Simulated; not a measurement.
## Electronic structure of ZnSnO3 in real space

Input file:

```
crystal:
  lattice:
    - [2.6052347106, 1.5041329615, 4.9021597314]
    - [-2.6052347106, 1.5041329615, 4.9021597314]
    - [0.0, -3.0082659229, 4.9021597314]
  atoms:
    - { symbol: Zn, position: [0.3663585559, 0.3663585559, 0.3663585559] }
    - { symbol: Zn, position: [0.6336414441, 0.6336414441, 0.6336414441] }
    - { symbol: Sn, position: [0.1501688642, 0.1501688642, 0.1501688642] }
    - { symbol: Sn, position: [0.8498311358, 0.8498311358, 0.8498311358] }
    - { symbol: O, position: [0.0505505874, 0.4454694453, 0.7597792595] }
    - { symbol: O, position: [0.7597792595, 0.0505505874, 0.4454694453] }
    - { symbol: O, position: [0.4454694453, 0.7597792595, 0.0505505874] }
    - { symbol: O, position: [0.9494494126, 0.5545305547, 0.2402207405] }
    - { symbol: O, position: [0.5545305547, 0.2402207405, 0.9494494126] }
    - { symbol: O, position: [0.2402207405, 0.9494494126, 0.5545305547] }
basis:
  ecutwfc: 420
kpoints:
  mp_grid: { grid: [6, 6, 6] }
hamiltonian:
  xc: pbe
scf:
  occupations: { method: gaussian, width: 0.05 }
output:
  forces: true
  stress: true
  eigenvalues: true
  write_density: true
  write_potential: true
  elf: true
  volumetric_format: npy
```

Launched as:

```sh
dft run input.yaml --threads 2 --pin off --max-ram 5120MiB --backend cpu --events-out ev --progress --plain --runs-dir out
```

Below, planes, directions and counts refer to the conventional cell (a = 5.21 Å, b = 5.21 Å, c = 14.71 Å, α = 90.00°, β = 90.00°, γ = 120.00°).

Space group R-3; a structure from a database of computed crystals, not necessarily the ambient phase; changed on purpose from its base cell (strain -0.030 along x and y, +0.030 along z, atoms carried along); not relaxed (largest force 0.3 eV/Å); computed pressure about 7 GPa in this cell.

All numbers below come from DFT PBE, scalar-relativistic, plane waves, PAW.

Core electrons are frozen (PAW), and the valence fields are smoothed inside the atomic spheres.

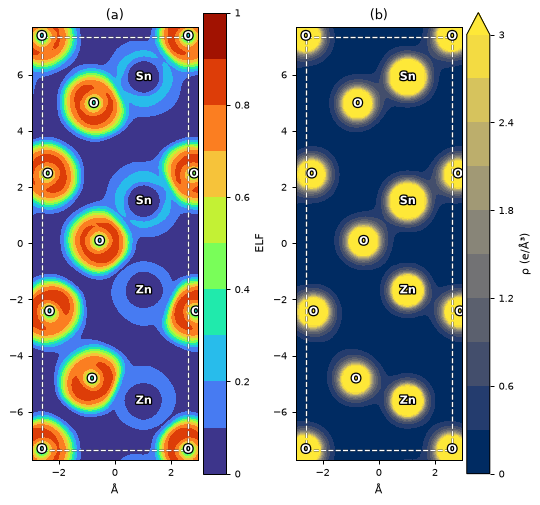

Figure 1. (a) electron localisation function; (b) valence pseudo-density on the (100) plane of the conventional cell.

Question: Read the bonding off the picture.

Answer: Atoms in the plane: Zn, Sn and O. Zn–O (2.00 Å): ρ at the midpoint is about 0.55 e/Å³; the ELF peaks at about 0.85 in the valence shell of O, 0.6 Å from its nucleus, and is about 0.20 at the midpoint (no localised pair shows between them). Sn–O (2.03 Å): ρ at the midpoint is about 0.72 e/Å³; the ELF peaks at about 0.80 in the valence shell of O, 0.6 Å from its nucleus, and is about 0.25 at the midpoint (no shared electron pair shows on this line). Sn–O (2.14 Å): ρ is about 0.58 e/Å³ halfway; the ELF peaks at about 0.85 in the valence shell of O, 0.6 Å from its nucleus, and is about 0.25 at the midpoint: no localised pair shows between them. Between the atoms the lowest density in this plane is 0.02 e/Å³.

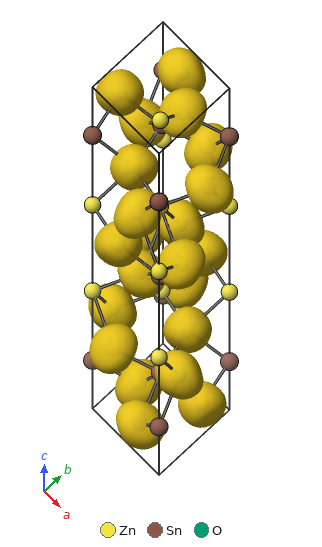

Figure 2. Isosurface of the ELF at 0.6 (yellow), seen at an oblique angle. Core shells and regions of very low density are left out. Sticks mark near contacts.

Question: Identify the bonds, lone pairs and shells in this picture.

Answer: At this value the surface marks out 18 regions wrapped around O (the valence shell of each), counted in one cell of 30 atoms. Regions shared between cells count once.

Question: Does the calculation give a band gap?

Answer: It is gapped, with a Kohn–Sham gap of 1.6 eV on the k-point mesh, an upper bound to the gap of this method.

Cost: the PBE single point behind this (10 atoms in its input) needed 10 s of wall time on 2 threads of Intel Xeon at 2.7 GHz, with a peak memory of 0.56 GiB. The host was shared, and the program was a development build.
